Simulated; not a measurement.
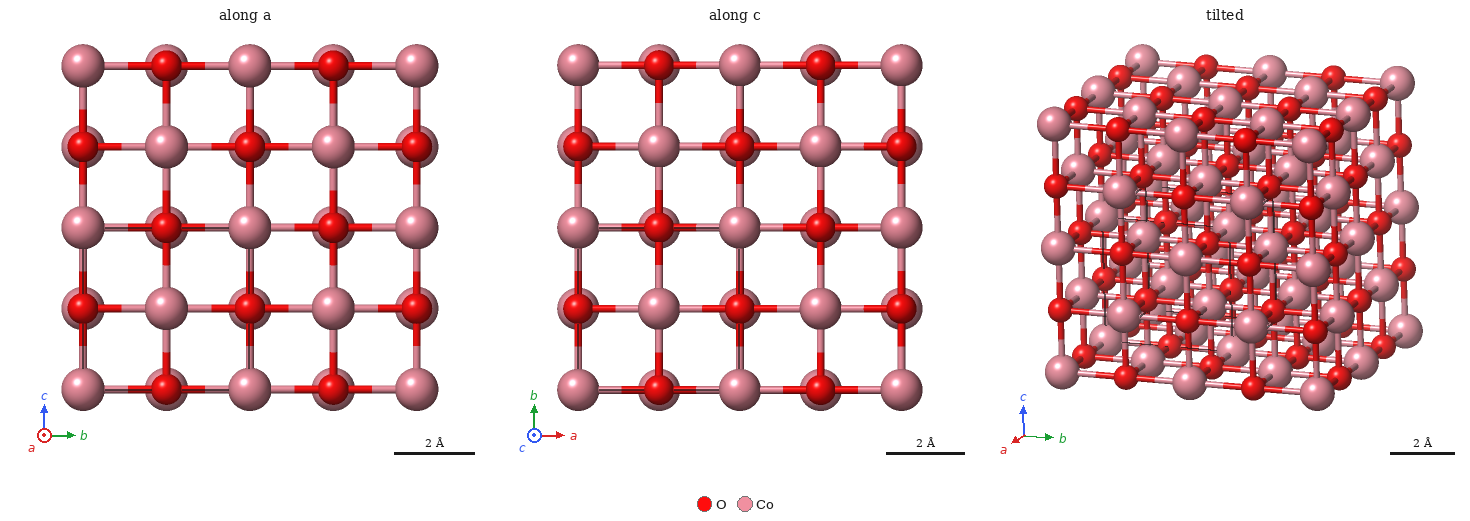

Structure drawing (ball-and-stick), viewed along the a axis, along the c axis and slightly off an axis. The solid frame is a single drawn cell (a repeat of the simulation cell) within a 2×2×2 block. Cell: a = 4.214 Å, b = 4.214 Å, c = 4.103 Å, α = 90.00°, β = 84.65°, γ = 90.00°.

Notes on the structure:

- Formula: CoO.
- Strictly the space group is C2/m (No. 12, within 0.01 Å). It is a distorted form of a face-centred cubic structure, space group Fm-3m (No. 225) within 0.45 Å: rock salt (NaCl type).
- Cell content 4 Co, 4 O; Z = 4.
- O is linked to six Co in an octahedral arrangement at about 2.1 Å. Co bonds to six O in an octahedral arrangement at about 2.1 Å.
- The bonds build a three-dimensional framework.

The model was built from a measured structure from the Crystallography Open Database. It was relaxed with DFT PBEsol, scalar-relativistic, plane waves, PAW under a constraint or pressure on the cell, so some stress remains.

Run time: the PBEsol cell relaxation behind this (2 atoms in its input) needed 3.7 min on 2 threads of Arm Neoverse V2, with a peak memory of 0.66 GiB. The host was shared, and the program was a development build.
